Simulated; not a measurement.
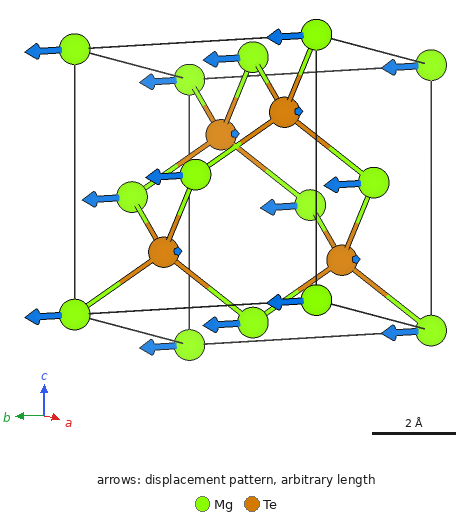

The lowest optical mode of solid MgTe, space group F-43m (No. 216), at the zone centre. The blue arrows are the displacements of the atoms (eigenvector over the root of the mass), of arbitrary overall length and sign. A ball-and-stick model of the conventional cell (4 times the calculation's cell), seen from a free direction. Lengths and directions refer to the drawn axes.

Computed with an electronic-structure code, DFT PBE, scalar-relativistic, plane waves, PAW.

Input
```yaml
crystal:
  lattice:
    - [0.0, 3.254655482, 3.254655482]
    - [3.254655482, 0.0, 3.254655482]
    - [3.254655482, 3.254655482, 0.0]
  atoms:
    - { symbol: Mg, position: [0.0, 0.0, 0.0] }
    - { symbol: Te, position: [0.25, 0.25, 0.25] }
basis:
  ecutwfc: 420
kpoints:
  mp_grid: { grid: [8, 8, 8] }
hamiltonian:
  xc: pbe
scf:
  occupations: { method: fixed }
output:
  eigenvalues: true
phonons:
  method: dfpt
  dielectric: true
  rigid_motions: translations
  eigenvectors: true
  qmesh: [4, 4, 4]
  temperatures: { t_max: 1000, t_step: 100 }
  qpath:
    path:
      - [[0.0, 0.0, 0.0], [-0.5, -0.5, 0.0], [-0.375, -0.375, 0.25]]
      - [[-0.375, 0.0, 0.375], [0.0, 0.0, 0.0], [0.0, 0.0, 0.5], [-0.5, -0.25, 0.25], [-0.5, -0.5, 0.0]]
    npoints: 8
```

Command:
```bash
dft run input.yaml --threads 1 --pin off --max-ram 2560MiB --backend cpu --events-out ev --progress --plain --runs-dir out
```

Frequencies are those without the non-analytic (LO–TO) term.

Q: Is the structure stable against all modes at this point?

A: Yes: this softest mode has a real frequency, and so have all others here. That speaks for this wave vector alone: the rest of the zone isn't judged here. This is the T₂ mode (triply degenerate; one member of the set is drawn) at 229 cm⁻¹, the only optical level, infrared- and Raman-active by symmetry. The Mg sublattice moves against the Te sublattice, along b; the kinetic energy is shared as Mg 84 %, Te 16 %. Its infrared intensity is 13 (D/Å)²/amu for the set. The value is the transverse one; the longitudinal partner lies at 277 cm⁻¹.

The PBE phonon run behind this took 5.9 min (wall time) on one thread of Intel Xeon 6975P-C (Granite Rapids), with a peak memory of 1.5 GiB. The host was shared, and the program was a development build.
